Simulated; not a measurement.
Start from this file.

```
In Cl O
1.0
     3.56167    0.00000    0.00000
     0.00000    4.11471    0.00000
     0.00000    0.00000    8.14118
In Cl O
2 2 2
Direct
  0.00000 0.00000 0.12418
  0.50000 0.50000 0.87582
  0.00000 0.50000 0.65344
  0.50000 0.00000 0.34656
  0.50000 0.00000 0.95439
  0.00000 0.50000 0.04561
```

Say what kind of structure these coordinates give.

Answer. The solid is InClO. The lattice is primitive orthorhombic and the space group Pmmn (No. 59). Cell content: 2 In, 2 Cl, 2 O, that is 2 formula units. Each In atom has four O and two Cl (2.15 to 2.25 Å to O, 2.54 Å to Cl) around it. Cl bonds to two In in a bent arrangement at 2.54 Å. Around each O lie four In at 2.15 to 2.25 Å. The contacts within bonding distance build InClO layers parallel to (001).

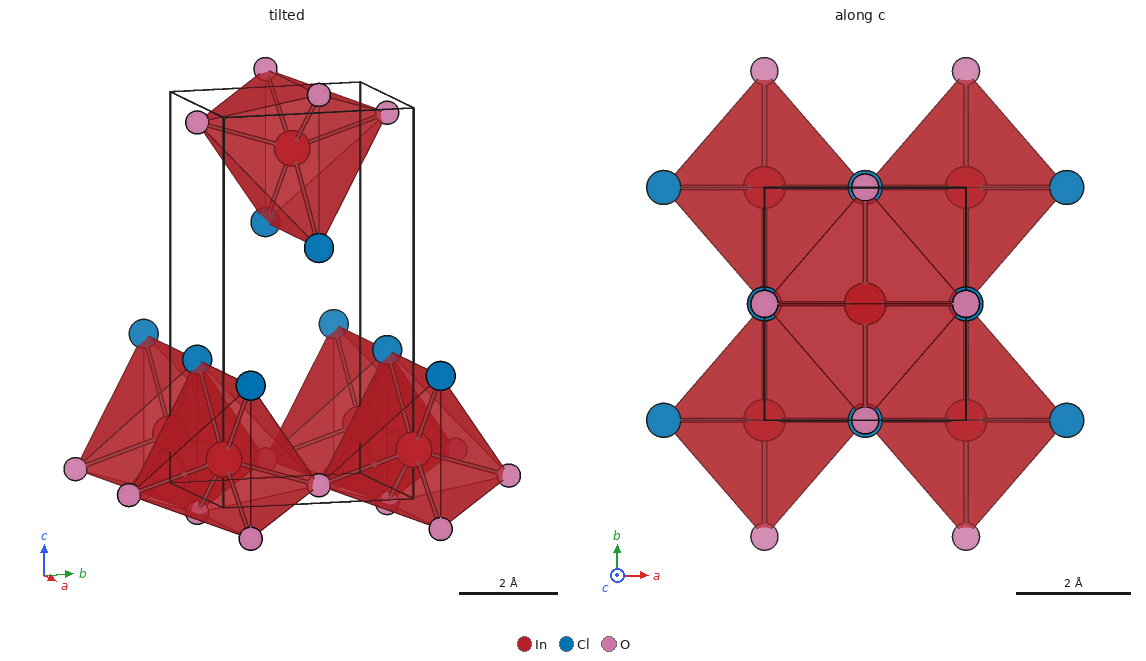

Shown here is a polyhedral view of the crystal, taken slightly off an axis and along the c axis. One conventional unit cell is framed, with atoms on its boundary repeated. Some neighbours outside the box are added. Colours: indium red, chlorine blue, oxygen pink.

Origin of the cell: a structure based on an entry of the Materials Project. This is the structure after a relaxation with DFT PBE+D3(BJ), scalar-relativistic, plane waves, PAW.

Run time: the PBE+D3(BJ) cell relaxation behind this (6 atoms in its input) took 37 s of wall time on 2 threads (processor not recorded). Command: `dft run input.yaml --threads 2 --pin off --max-ram 6144MiB --backend cpu --events-out ev --progress --plain --runs-dir out`. The program was a development build.
